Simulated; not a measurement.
System: Cu₃N, space group Pm-3m (No. 221).

Starting cell:
```cif
data_structure
_symmetry_space_group_name_H-M 'P 1'
_symmetry_Int_Tables_number 1
_cell_length_a 3.8140
_cell_length_b 3.8140
_cell_length_c 3.8140
_cell_angle_alpha 90.000
_cell_angle_beta 90.000
_cell_angle_gamma 90.000
_cell_volume 55.48
loop_
_atom_site_label
_atom_site_type_symbol
_atom_site_fract_x
_atom_site_fract_y
_atom_site_fract_z
_atom_site_occupancy
Cu1 Cu 0.50000 0.00000 0.00000 1
Cu2 Cu 0.00000 0.50000 0.00000 1
Cu3 Cu 0.00000 0.00000 0.50000 1
N1 N 0.00000 0.00000 0.00000 1
```

Calculation: periodic Kohn-Sham DFT of a crystal at fixed atoms, scaled to the stated factor times the given cell; pressure positive in compression, energy less spherical unpolarised free atoms. Level: PBEsol.

```json
{"setting": "method", "value": "all-electron LAPW"}
{"setting": "relativity", "value": "scalar"}
{"setting": "k mesh", "value": "10×10×10"}
{"setting": "occupations", "value": "Fermi–Dirac"}
{"setting": "smearing width", "value": "0.08 eV"}
{"setting": "basis error target", "value": "1 (meV/atom)"}
{"setting": "nucleus", "value": "Gaussian"}
```

V(given) is 13.87 Å³/atom.

Describe the result: the energy less free atoms and pressure against V/V(given). The V/V(given) takes the values 0.94, 0.98, 1.01, 1.04.

The energy less free atoms is −5.1291 eV/atom at V/V(given) 0.94 and −5.0996 eV/atom at 1.04; the lowest computed point is at V/V(given) 0.98 (−5.1299 eV/atom), and no other minimum shows among the points. The pressure falls from 3.2 GPa at V/V(given) 0.94 to −8.8 GPa at 1.04, and changes sign near 0.96.

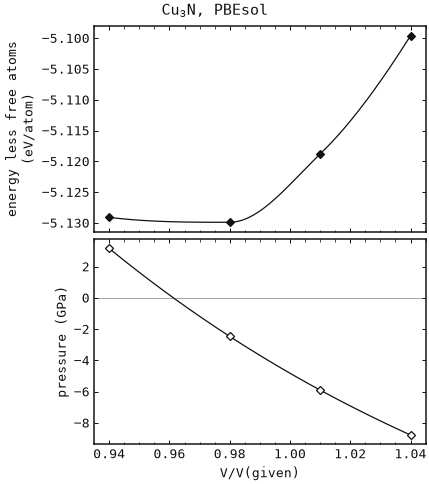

Caveats: small gap, it may come from the mesh.

Cost: 4 timed runs behind this (inputs of 4 atoms) took 37 to 39 s of wall time each, on one thread of Intel Xeon 6975P-C (Granite Rapids). Launch command: `dft run input.yaml --threads 1 --pin off --max-ram 4096MiB --backend cpu --events-out ev --progress --plain --runs-dir out`. The hosts were shared, and the program was a development build.
